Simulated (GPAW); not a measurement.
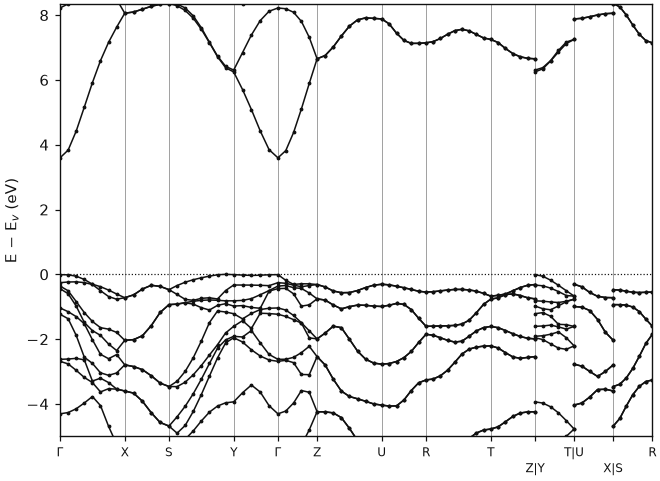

Band structure. Energies are counted from the top of the valence band.

Input of the run:

```python
from ase.calculators.mixing import SumCalculator
from ase.dft.bandgap import bandgap
from ase.io import write
from ase.spacegroup import crystal
from ase.units import GPa
from dftd4.ase import DFTD4
from gpaw import GPAW, PW

# Ga 2a
# O 2a
# O 2a
# H 2a
atoms = crystal(['Ga', 'O', 'O', 'H'],
                basis=[[0.0, 0.77524548, 0.00125106],
                       [0.5, 0.00880001, 0.85025605],
                       [0.5, 0.49504401, 0.14304534],
                       [0.0, 0.69493496, 0.51874755]],
                spacegroup=31, setting=1,  # Pmn2_1
                cellpar=[2.96465307, 4.33355558, 4.90006945, 90.0, 90.0, 90.0],
                primitive_cell=True)

calc = GPAW(mode=PW(800),
            xc='M06-L',
            kpts={'size': (5, 3, 3), 'gamma': True},
            occupations={'name': 'fermi-dirac', 'width': 0.05},
            nbands=32,
            convergence={'density': 1e-05, 'energy': 1e-05},
            maxiter=150,
            txt='gpaw.txt')
atoms.calc = SumCalculator([calc, DFTD4(method='m06l')])
energy = atoms.get_potential_energy()
forces = atoms.get_forces()
stress = atoms.get_stress()
calc.write('gs.gpw')
write('result.traj', atoms)
print(f'Energy: {energy:.6f} eV')
print('Forces (eV/A):')
print(forces.round(4))
print('Stress (GPa):', (stress / GPa).round(3))
print('Fermi level:', round(calc.get_fermi_level(), 4), 'eV')
print(f'Gap: {bandgap(calc)[0]:.4f} eV, direct: {bandgap(calc, direct=True)[0]:.4f} eV')

path = atoms.cell.bandpath('GXSYGZURTZ,YT,UX,SR', npoints=80, eps=1e-4)
bs_calc = calc.fixed_density(kpts=path, symmetry='off', nbands=48,
                             convergence={'bands': 'CBM+6.0', 'eigenstates': 1e-6}, txt='bands.txt')
bs = bs_calc.band_structure()
bs.write('bs.json')
print(f'Gap on the path: {bandgap(bs_calc)[0]:.4f} eV')
```

System: GaHO₂, space group Pmn2_1 (No. 31), 8 atoms in the cell.

Level of theory: M06-L with D4 dispersion, GPAW PAW data sets (gpaw-data 1.2.1), no spin polarisation, no spin-orbit coupling, 5×3×3 k mesh, 800 eV cutoff; code GPAW.

Question: What does the band structure say about the gap?

Answer: The material is gapped. The gap along this path is 3.60 eV, from the valence-band top between S and Y to the conduction-band bottom at Γ; the smallest direct gap, at Γ, is only slightly larger at 3.61 eV. At Γ the top valence band lies only 0.01 eV lower.

Question: What are the direct gaps at X, Z and Y?

Answer: The direct gaps are 8.78 eV at X, 6.97 eV at Z and 6.26 eV at Y.

The k mesh is coarse (spacing up to 0.48 Å⁻¹), so the values aren't converged. The PAW data sets were made with another functional. The cell is at 7 GPa in this functional. The cell comes from a database of computed structures, and whether it is the stable form of this composition wasn't checked. The potentials hold the d shell of Ga in the core, which widens gaps. In reduced coordinates of the cell that was run, X is (0.5, 0, 0), S is (0.5, 0.5, 0), Y is (0, 0.5, 0), Z is (0, 0, 0.5), U is (0.5, 0, 0.5), R is (0.5, 0.5, 0.5) and T is (0, 0.5, 0.5).

Time and hardware: the M06-L+D4 band structure behind this (8 atoms in its input) took 4.7 min of wall time on one thread of Arm Neoverse V2. The host was shared with other jobs, which can slow a run.
